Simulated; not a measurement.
Input file:

```
crystal:
  lattice:
    - [1.9537496344, 1.1279978773, 6.383653157]
    - [-1.9537496344, 1.1279978773, 6.383653157]
    - [0.0, -2.2559957547, 6.383653157]
  atoms:
    - { symbol: Se, position: [0.62452694, 0.62452694, 0.62452694] }
    - { symbol: Zn, position: [0.49637739, 0.49637739, 0.49637739] }
    - { symbol: Zn, position: [0.00374386, 0.00374386, 0.00374386] }
    - { symbol: S, position: [0.12535081, 0.12535081, 0.12535081] }
hamiltonian:
  xc: pbesol
  pseudopotentials: { kind: paw }
kpoints:
  mp_grid: { grid: [5, 5, 5] }
scf:
  occupations: { method: fermi_dirac, width: 0.05 }
  n_extra_bands: 10
output:
  forces: true
  stress: true
  eigenvalues: true
  dos: { projected: true, de: 0.05, nscf_kmesh: { grid: [8, 8, 8] } }
  write_density: true
  write_potential: true
  elf: true
  volumetric_format: npy
```

Launched as:

```sh
dft run input.yaml --threads 2 --pin off --max-ram 5632MiB --backend cpu --events-out ev --progress --plain --runs-dir out
```

Below, planes, directions and counts refer to the conventional cell (a = 3.91 Å, b = 3.91 Å, c = 19.15 Å, α = 90.00°, β = 90.00°, γ = 120.00°).

Space group R3m; a cell that goes back to a database of computed crystals (as listed there, or changed since), not necessarily the ambient phase.

All numbers below come from Kohn-Sham DFT of a periodic cell, PBEsol, built-in PAW.

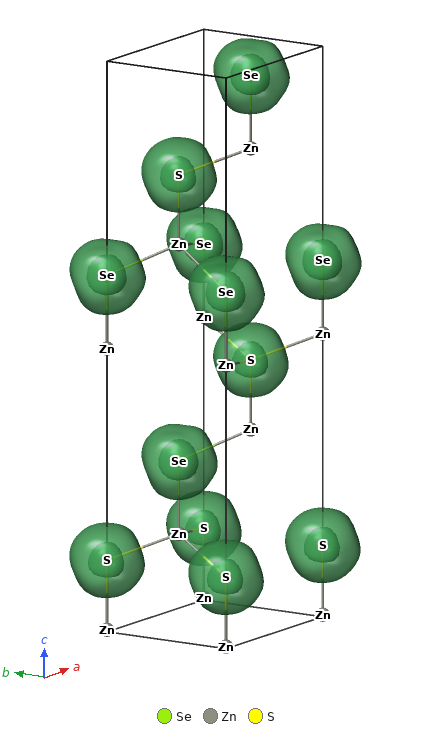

Zn$_{2}$SeS. Isosurface of the electron localisation function at 0.7 (green), seen at an oblique angle. Only the valence region is drawn (cores and ρ < 0.01 e/Å³ removed). Sticks mark near contacts.

In a PAW calculation such maps are meaningful between the atoms, not at the nuclei.

Q: Where are the electrons localised?

A: The surface consists of three regions wrapped around S (the valence shell of each) and three regions wrapped around Se (the valence shell of each), counted in one cell of 12 atoms. Any copies at cell faces, edges or corners count once.

Values along some short contacts:
Zn–S (2.33 Å): the ELF peaks at about 0.90 in the valence shell of S, 0.8 Å from its nucleus, and is about 0.55 at the midpoint. Zn–Se (2.42 Å): the ELF is about 0.60 at the midpoint.

Cost: the run behind this (4 atoms in its input) took 5.1 s of wall time on 2 threads of Intel Xeon 6975P-C (Granite Rapids), with a peak memory of 0.47 GiB. The host was shared with other jobs. The program was a development build.
